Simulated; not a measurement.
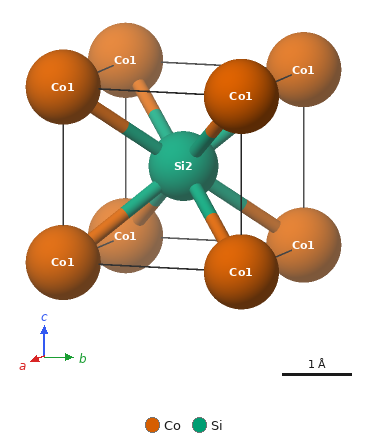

**Figure 1.** The structure as given in the input (ball-and-stick view of the cell of the calculation, seen slightly off an axis; atoms are numbered from 1 in the order of the input). Near neighbours in the crystal (not all of them lie inside the picture): Co has 8 Si at 2.34 Å; Si has 8 Co at 2.34 Å.

**What a change does: single-point calculation on CoSi**

System: CoSi (P4/mmm, 2 atoms in the cell).
Method of the first run: DFT PBEsol, scalar-relativistic, plane waves, PAW, spin-polarised.

The structure derives from a Materials Project entry. Text and figures count atoms from 1; the logs count them from 0 in places.

### Input, the first run
```yaml
crystal:
  lattice:
    - [2.7520624448, 0.0, 0.0]
    - [0.0, 2.7520624448, 0.0]
    - [0.0, 0.0, 2.5869386981]
  atoms:
    - { symbol: Co, position: [0.0, 0.0, 0.0], spin: 0.51 }
    - { symbol: Si, position: [0.5, 0.5, 0.5] }
basis:
  ecutwfc: 420
kpoints:
  mp_grid: { grid: [22, 22, 22] }
hamiltonian:
  xc: pbesol
scf:
  occupations: { method: gaussian, width: 0.15 }
output:
  forces: true
  stress: true
  eigenvalues: true
  populations: true
magnetization:
  spin_polarized: true
```

Command:
```bash
dft run input.yaml --threads 1 --pin off --max-ram 2560MiB --backend cpu --events-out ev --progress --plain --runs-dir out
```

Hardware: 1 thread of Arm Neoverse V2, 24 GiB of memory available, shared host.

### Output, shortened to warnings, some set-up lines, iterations and results (the first run)
```
WARN: the starting moments were not kept: the SCF closed with an absolute magnetisation of 1.9e-5 μB, where they sum to 0.51 μB in size (1 site). That is at most 0.1 of that sum. Measured as dr2_m measures the in/out step, that magnetisation stands 9.4e-10 eV from none, at or under the dr2_threshold of 1.0e-7 eV: it is no larger than a step whose dr2_m would equal this threshold. The system may …
Basis set: ecut = 420 eV, 397 PW (Γ), exchange–correlation on 40×40×36 points (8 copies of the dense FFT grid, shifted against one another)
Symmetry: 16 space group operations
k-points: 936 of 10648
Initial density: superposition of atomic densities (chi_scale 0.1, normalization cell)
[...]
SCF iter   1: F=—  HF=-5714.330576 eV  |F-HF|=—  |Δ(HF+E_count)|=         —  Δρ=1.16e-1 (↑4.04e-2 ↓1.16e-1)  dr2=2.65e0  dr2_m=3.09e-1  M=0.756 μB ∫|m|=0.799 μB  β_m=0.30  …
SCF iter   2: F=—  HF=-5713.196000 eV  |F-HF|=—  |Δ(HF+E_count)|=    1.13e0  Δρ=2.62e-2 (↑2.62e-2 ↓2.08e-2)  dr2=1.97e-1  dr2_m=4.72e-2  M=0.629 μB ∫|m|=0.676 μB  β_m=0.30  …
SCF iter   3: F=—  HF=-5714.024688 eV  |F-HF|=—  |Δ(HF+E_count)|=   8.29e-1  Δρ=1.61e-2 (↑1.61e-2 ↓1.39e-2)  dr2=1.41e-1  dr2_m=5.93e-3  M=0.573 μB ∫|m|=0.616 μB  β_m=0.58  …
SCF iter   4: F=—  HF=-5715.205949 eV  |F-HF|=—  |Δ(HF+E_count)|=    1.18e0  Δρ=3.85e-2 (↑7.53e-3 ↓3.85e-2)  dr2=2.98e-1  dr2_m=4.93e-2  M=0.408 μB ∫|m|=0.444 μB  β_m=0.32  …
SCF iter   5: F=—  HF=-5715.253327 eV  |F-HF|=—  |Δ(HF+E_count)|=   4.74e-2  Δρ=8.66e-3 (↑8.66e-3 ↓4.96e-3)  dr2=9.55e-3  dr2_m=4.91e-3  M=0.395 μB ∫|m|=0.425 μB  β_m=0.63  …
[... 32 lines ...]
SCF iter  20: F=—  HF=-5715.473845 eV  |F-HF|=—  |Δ(HF+E_count)|=   5.06e-6  Δρ=6.52e-5 (↑6.27e-5 ↓6.52e-5)  dr2=8.63e-7  dr2_m=2.23e-7  M=0.012 μB ∫|m|=0.013 μB  β_m=0.87  …
SCF iter  21: F=—  HF=-5715.473847 eV  |F-HF|=—  |Δ(HF+E_count)|=   1.51e-6  Δρ=2.35e-5 (↑2.32e-5 ↓2.35e-5)  dr2=1.19e-7  dr2_m=3.80e-9  M=-0.001 μB ∫|m|=0.001 μB  β_m=0.93  …
SCF iter  22: F=-5715.473847 eV  HF=-5715.473847 eV  |F-HF|=2.98e-9  |Δ(HF+E_count)|=   6.26e-8  Δρ=8.17e-6 (↑6.62e-6 ↓8.17e-6)  dr2=5.14e-9  dr2_m=5.28e-9  M=-0.002 μB …
SCF iter  23: F=-5715.473847 eV  HF=-5715.473847 eV  |F-HF|=8.69e-10  |Δ(HF+E_count)|=   3.02e-8  Δρ=2.22e-6 (↑2.22e-6 ↓1.87e-6)  dr2=1.05e-9  dr2_m=1.89e-11  M=-0.000 μB …
SCF 2 converged in 23 iterations: F = -5715.473847 eV  dr2 = 1.05e-9
WARN: the starting moments were not kept: the SCF closed with an absolute magnetisation of 1.9e-5 μB, where they sum to 0.51 μB in size (1 site). That is at most 0.1 of that sum. Measured as dr2_m measures the in/out step, that magnetisation stands 9.4e-10 eV from none, at or under the …
SCF converged after 17 iterations
Magnetization: -0.0000 μB (10.5000 up, 10.5000 down)
Absolute magnetization: 0.0000 μB (∫|ρ↑−ρ↓|, with the PAW one-centre terms)
Spin contamination: 0.0000 ħ² per cell (⟨S²⟩ above its minimum at these occupations)
Per-site moments (μB) at R_I (Å): [(-1.8096838111690666e-5, 0.963872854749877), (-1.5921580785765016e-7, 0.963872854749877)]
Free energy (F): -5715.473847 eV
Harris-Foulkes:  -5715.473847 eV  (|F-HF|=1.36e-11)
Internal energy: -5715.456424 eV  (E = F + TS)
E sigma→0 (E₀):  -5715.465136 eV
Entropy (-TS):   -0.017423 eV (-8.711 meV/atom)
Fermi energy:    19.281110 eV
--- Per-component energies (eV) ---
  E_band       = -193.940612
  E_kinetic    = 509.400626
  E_local      = -3378.715712  (includes V_loc(G=0)·N_el)
  E_nonlocal   = 484.216243
  E_hartree    = 1473.485724
  E_xc         = -217.810001
  E_vxc        = -258.532653  (∫ρ·V_xc dr)
  E_paw        = -1985.623425  (= ΣΔE_a)
  E_vpaw       = -497.280383  (= ΣTr[D̂ρ^β])
[...]
```

The input of the second run differs as follows (lines with − go, lines with + come):
```diff
-    - [0.0, 0.0, 2.5869386981]
+    - [0.0, 0.0, 2.6695005715]
```

Predict how the results change.

With the same functional and potentials, the second run lies 25.1 meV per atom lower. The net moment of the cell goes from 0.00 to 0.38 μB. The pressure goes from 16.00 to 7.47 GPa. The volume per atom goes from 9.80 to 10.11 Å³. The plane waves at Γ go from 397 to 405. On the same kind of shared host the second run took about 0.41 times as long.

### Output, shortened to warnings, some set-up lines, iterations and results (the second run)
```
Basis set: ecut = 420 eV, 405 PW (Γ), exchange–correlation on 40×40×36 points (8 copies of the dense FFT grid, shifted against one another)
Symmetry: 16 space group operations
k-points: 936 of 10648
Initial density: superposition of atomic densities (chi_scale 0.1, normalization cell)
[...]
SCF iter   1: F=—  HF=-5714.459162 eV  |F-HF|=—  |Δ(HF+E_count)|=         —  Δρ=1.17e-1 (↑3.07e-2 ↓1.17e-1)  dr2=2.37e0  dr2_m=4.25e-1  M=0.817 μB ∫|m|=0.862 μB  β_m=0.30  …
SCF iter   2: F=—  HF=-5713.445771 eV  |F-HF|=—  |Δ(HF+E_count)|=    1.01e0  Δρ=3.08e-2 (↑3.08e-2 ↓2.36e-2)  dr2=1.98e-1  dr2_m=8.92e-2  M=0.702 μB ∫|m|=0.748 μB  β_m=0.31  …
SCF iter   3: F=—  HF=-5714.241926 eV  |F-HF|=—  |Δ(HF+E_count)|=   7.96e-1  Δρ=1.91e-2 (↑1.91e-2 ↓1.23e-2)  dr2=1.21e-1  dr2_m=1.99e-2  M=0.658 μB ∫|m|=0.700 μB  β_m=0.57  …
SCF iter   4: F=—  HF=-5715.320195 eV  |F-HF|=—  |Δ(HF+E_count)|=    1.08e0  Δρ=3.10e-2 (↑7.38e-3 ↓3.10e-2)  dr2=2.23e-1  dr2_m=2.89e-2  M=0.520 μB ∫|m|=0.556 μB  β_m=0.63  …
SCF iter   5: F=—  HF=-5715.477692 eV  |F-HF|=—  |Δ(HF+E_count)|=   1.57e-1  Δρ=5.18e-3 (↑1.67e-3 ↓5.18e-3)  dr2=5.23e-3  dr2_m=1.77e-3  M=0.465 μB ∫|m|=0.492 μB  β_m=0.84  …
SCF iter   6: F=—  HF=-5715.523134 eV  |F-HF|=—  |Δ(HF+E_count)|=   4.54e-2  Δρ=4.36e-3 (↑1.84e-3 ↓4.36e-3)  dr2=1.38e-3  dr2_m=1.74e-3  M=0.409 μB ∫|m|=0.433 μB  β_m=0.91  …
SCF iter   7: F=—  HF=-5715.524046 eV  |F-HF|=—  |Δ(HF+E_count)|=   9.13e-4  Δρ=1.04e-3 (↑5.95e-4 ↓1.04e-3)  dr2=1.84e-5  dr2_m=1.23e-4  M=0.384 μB ∫|m|=0.405 μB  β_m=0.95  …
SCF iter   8: F=—  HF=-5715.524070 eV  |F-HF|=—  |Δ(HF+E_count)|=   2.31e-5  Δρ=4.16e-4 (↑2.33e-4 ↓4.16e-4)  dr2=6.78e-5  dr2_m=1.74e-6  M=0.382 μB ∫|m|=0.403 μB  β_m=0.87  …
SCF iter   9: F=—  HF=-5715.524065 eV  |F-HF|=—  |Δ(HF+E_count)|=   4.83e-6  Δρ=1.68e-4 (↑6.88e-5 ↓1.68e-4)  dr2=8.39e-6  dr2_m=4.91e-7  M=0.382 μB ∫|m|=0.402 μB  β_m=0.83  …
SCF iter  10: F=—  HF=-5715.524066 eV  |F-HF|=—  |Δ(HF+E_count)|=   1.47e-6  Δρ=3.81e-5 (↑1.00e-5 ↓3.81e-5)  dr2=3.30e-7  dr2_m=4.00e-8  M=0.382 μB ∫|m|=0.402 μB  β_m=0.91  …
SCF iter  11: F=—  HF=-5715.524066 eV  |F-HF|=—  |Δ(HF+E_count)|=   4.55e-8  Δρ=9.20e-6 (↑6.28e-6 ↓9.20e-6)  dr2=3.34e-8  dr2_m=4.45e-10  M=0.382 μB ∫|m|=0.402 μB  β_m=0.75  …
SCF iter  12: F=-5715.524066 eV  HF=-5715.524066 eV  |F-HF|=4.10e-9  |Δ(HF+E_count)|=  6.87e-10  Δρ=3.47e-6 (↑2.36e-6 ↓3.47e-6)  dr2=4.74e-9  dr2_m=6.82e-11  M=0.382 μB …
SCF 1 converged in 12 iterations: F = -5715.524066 eV  dr2 = 4.74e-9
the search or the solves at the SCF's close seem to have found levels that the self-consistency loop had missed (the run counts 3). By its estimate they hold under 1e-12 electrons; where the run keeps them, the occupations were computed again with them
SCF converged after 12 iterations
Magnetization: 0.3821 μB (10.6911 up, 10.3089 down)
Absolute magnetization: 0.4024 μB (∫|ρ↑−ρ↓|, with the PAW one-centre terms)
Spin contamination: 0.0046 ħ² per cell (⟨S²⟩ above its minimum at these occupations)
Per-site moments (μB) at R_I (Å): [(0.38389625992266374, 0.9734023038544883), (0.004026482278026095, 0.9734023038544883)]
Free energy (F): -5715.524066 eV
Harris-Foulkes:  -5715.524066 eV  (|F-HF|=4.10e-9)
Internal energy: -5715.504641 eV  (E = F + TS)
E sigma→0 (E₀):  -5715.514354 eV
Entropy (-TS):   -0.019425 eV (-9.713 meV/atom)
Fermi energy:    18.621430 eV
--- Per-component energies (eV) ---
  E_band       = -206.570006
  E_kinetic    = 507.125254
  E_local      = -3415.637938  (includes V_loc(G=0)·N_el)
  E_nonlocal   = 483.834042
  E_hartree    = 1486.009960
  E_xc         = -217.038435
  E_vxc        = -257.516006  (∫ρ·V_xc dr)
  E_paw        = -1985.141870  (= ΣΔE_a)
  E_vpaw       = -496.390041  (= ΣTr[D̂ρ^β])
  E_aug_tail   = 0.000063  (compensation charges beyond the density's cutoff)
  E_ewald      = -2574.875697
  E_core_change = 0.219980  (= ΣΔE_core)
  E_smearing   = -0.019425  (= −TS)
  E_closure    = 0.000000  (closes the sum)
  Σ components = -5715.524066   (vs F -5715.524066, Δ=0.00e0)
--- Forces (eV/Å), atoms counted from 1 ---
  atom   1  Co    -0.00000000     0.00000000     0.00000000
  atom   2  Si     0.00000000    -0.00000000     0.00000000
  max |Σ_I F_I| component: 2.96e-31 eV/Å
--- Stress (GPa, compression-positive) ---
        7.223969       0.000000       0.000000
        0.000000       7.223969       0.000000
        0.000000       0.000000       7.949777
  P = ⅓ Tr σ = 7.4659 GPa (74.659 kbar)
--- Löwdin populations: 2 sites ---
  site symbol       q [e]    m [muB]
     0     Co     16.6874     0.3644
     1     Si      4.0163     0.0318
  spilling = 0.014110 (of n_electrons = 21.000000)
```

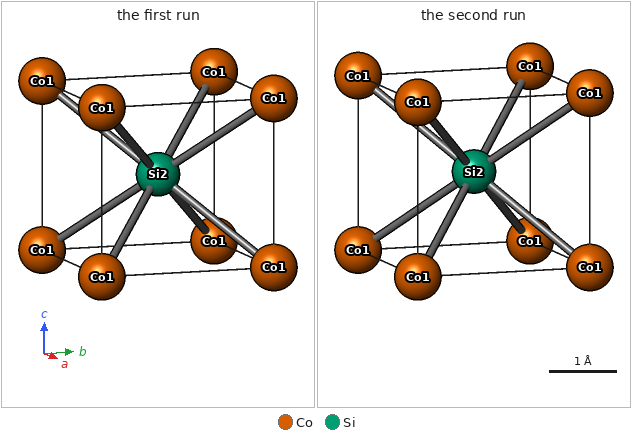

**Figure 2.** The two input geometries at one scale (ball-and-stick view of the cell of the calculation, seen slightly off an axis). No atom moves by more than 0.005 Å relative to the cell. The volume changes by +3.2 %, with a = b stay at 2.752 Å, c 2.587 → 2.670 Å (+3.2 %). Among the contacts that change: Co1–Si2 2.337 → 2.360 Å.

### The two runs side by side

| quantity | the first run | the second run |
| --- | --- | --- |
| outcome | converged | converged |
| free energy per atom (eV) | −2857.7369 | −2857.7620 |
| energy per atom, smearing taken to zero (eV) | −2857.7326 | −2857.7572 |
| gap on the mesh (eV) | 0.00 | 0.00 |
| net moment of the cell (μB) | 0.00 | 0.38 |
| absolute moment of the cell (μB) | 0.00 | 0.40 |
| pressure (GPa) | 16.00 | 7.47 |
| volume per atom (Å³) | 9.80 | 10.11 |
| largest force (eV/Å) | 0.000 | 0.000 |
| irreducible k-points | 936 | 936 |
| plane waves at Γ | 397 | 405 |
| SCF iterations | – | 12 |
| wall time (shared host) | 2.2 min | 55 s |

For the first run: Warnings: starting moments were lost or changed. The cell is under a pressure of 16.0 GPa at this level, so it is not at its volume of zero pressure. For the second run: The cell is under a pressure of 7.5 GPa at this level, so it is not at its volume of zero pressure.
